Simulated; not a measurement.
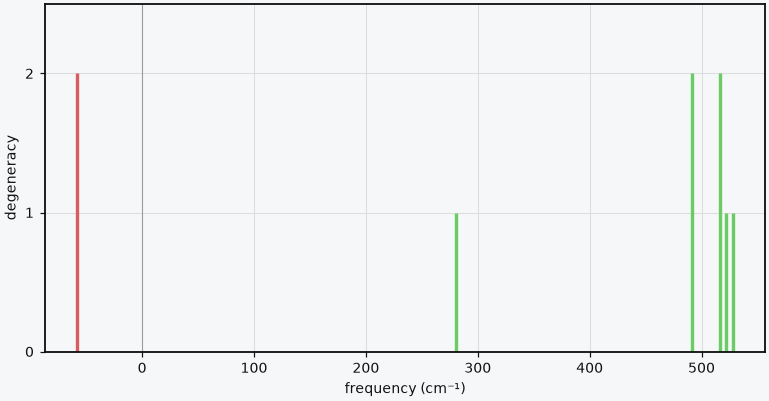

The picture above shows the zone-centre optical phonon frequencies (the three acoustic modes are left out) for SiGe, space group P6_3mc (No. 186). Imaginary frequencies are drawn as negative.

Structure:
```
Si Ge
1.0
     3.55660    0.00000    0.00000
    -1.77830    3.08011    0.00000
     0.00000    0.00000    5.93363
Si Ge
2 2
Direct
  0.66667 0.33333 0.87286
  0.33333 0.66667 0.37286
  0.66667 0.33333 0.50214
  0.33333 0.66667 0.00214
```

How it was computed, with an electronic-structure code: harmonic phonon frequencies at the zone centre with atoms at rest in the given cell, without the long-range term of polar modes, the three translations left out, imaginary frequencies are negative; plane waves with PAW datasets, Γ-centred k mesh. Level: LDA, no spin polarisation.

```csv
setting,value
wave cutoff,420 eV
k mesh,12×12×8
occupations,Gaussian
smearing width,0.01 eV
pressure,35 GPa
phonon method,linear response
```

This calculation gives: highest mode 527.7 cm⁻¹ and lowest optical mode 57.8i cm⁻¹.

Now the cell is expanded by 9.6 % in volume, to 17.82 Å³/atom, with shape and atoms relaxed (pressure 18 GPa against 35). What happens?

The highest mode falls from 527.7 to 477.6 cm⁻¹ (−9.5 %) and the lowest optical mode goes from 57.8i to 25.2 cm⁻¹. The shift of the highest mode amounts to a Grüneisen parameter of 1.08. The imaginary modes vanish with the change.

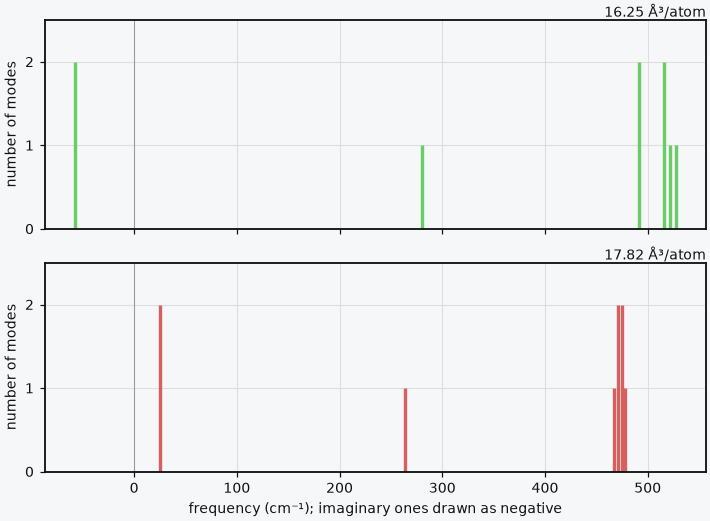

The two results together.

For 16.25 Å³/atom, limits of the calculation: metal sensitive to the k mesh; narrow smearing for a metal.

For 17.82 Å³/atom, limits of the calculation: a crossing between the sampled k points may be missed; gap may have closed between mesh points.

Of two timed runs behind this (LDA phonon), the shorter needed 1.9 min of wall time and the longer 2.1 min, on one thread of Intel Xeon 6975P-C (Granite Rapids). Launch command: `dft run input.yaml --threads 1 --pin off --max-ram 3072MiB --backend cpu --events-out ev --progress --plain --runs-dir out`. The hosts were shared with other jobs. The program was a development build.
